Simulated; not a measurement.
System: Ge.

Space group P6_3/mmc. This isn't the usual form at ambient conditions. The cell comes from a database of computed structures, not from a measurement.

```xyz
4
Lattice="3.9976 0.0000 0.0000 -1.9988 3.4620 0.0000 0.0000 0.0000 6.5994" Properties=species:S:1:pos:R:3 pbc="T T T"
Ge    1.9988    1.1540    0.4151
Ge    0.0000    2.3080    3.7148
Ge    1.9988    1.1540    2.8846
Ge    0.0000    2.3080    6.1843
```

Theory: DFT LDA, scalar-relativistic, plane waves, PAW.

> What makes up the frontier states of this crystal?

The calculation finds no gap at the Fermi level. The states at the Fermi level: Ge 4p (75 %) and Ge 4s (25 %) by Löwdin projection on a minimal orbital set.

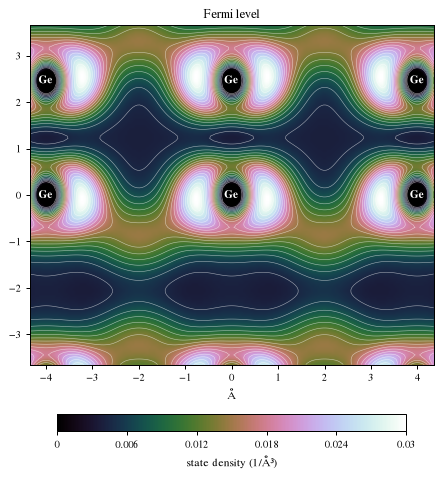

Computed densities of these states (window −0.25 to +0.25 eV about the Fermi level) on the (010) plane of the conventional cell.

The plotted fields are those of the smooth pseudo-waves, so they aren't physical inside the PAW spheres.

The run took 2.7 s on 2 threads of AMD EPYC 9R45 96-Core Processor (Zen 5) (shared host), peak memory 0.55 GiB.
